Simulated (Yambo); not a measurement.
System: zincblende BAs, space group F-43m (No. 216), 2 atoms in the primitive cell; cubic a = 4.777 Å. Starting point: LDA, PseudoDojo 0.4.1 SR LDA stringent, no spin polarisation, no spin-orbit coupling, 6×6×6 k mesh, 1361 eV cutoff, fixed occupations (Yambo 5.3.0). Many-body step: HF with cutoff of exchange and Vxc 100 Ry.

In LDA the smallest gap over these k points is 1.24 eV, with direct gaps of 3.26 eV at Γ and 4.69 eV at (0.00, 0.33, 0.33).

What does HF give?

Answer. Over the k points that were corrected, the smallest gap goes from 1.24 eV in LDA (Γ to (0.00, 0.33, 0.33)) to 6.63 eV in HF (Γ to (0.00, 0.33, 0.33)), a change of +5.39 eV (+435 %). Counted from the valence top, the lowest empty level moves by +5.97 eV at Γ and +5.39 eV at (0.00, 0.33, 0.33): a spread of 0.58 eV on a mean of 5.68 eV, so one scissor shift doesn't describe this level. Only two empty levels a point were corrected, so a higher one could drop under them. The top filled level also moves against the valence top, by −1.47 eV at (0.00, 0.33, 0.33).

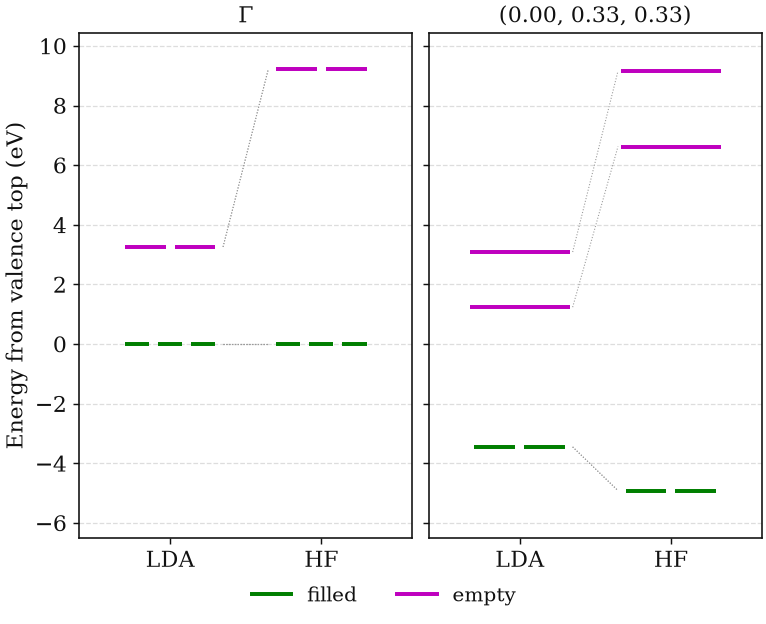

Levels at Γ and (0.00, 0.33, 0.33) in LDA and in HF, each set counted from its own valence top. Only the states that were corrected are drawn, so degenerate partners can be missing.

| k point | LDA direct gap (eV) | HF direct gap (eV) |
| --- | --- | --- |
| Γ | 3.26 | 9.23 |
| (0.00, 0.33, 0.33) | 4.69 | 11.54 |

Hartree-Fock has no screening and overstates gaps by far. This k mesh misses the band edges, so its gaps are larger than the crystal's. Spin-orbit coupling is left out, which matters for As. The k mesh is thin for exact exchange.

The Yambo run behind this (2 atoms in its input) needed 12 s on one thread of Intel Xeon at 2.5 GHz (Skylake/Cascade Lake). The host was shared with other jobs, which can slow a run. The ground-state run before it isn't counted.
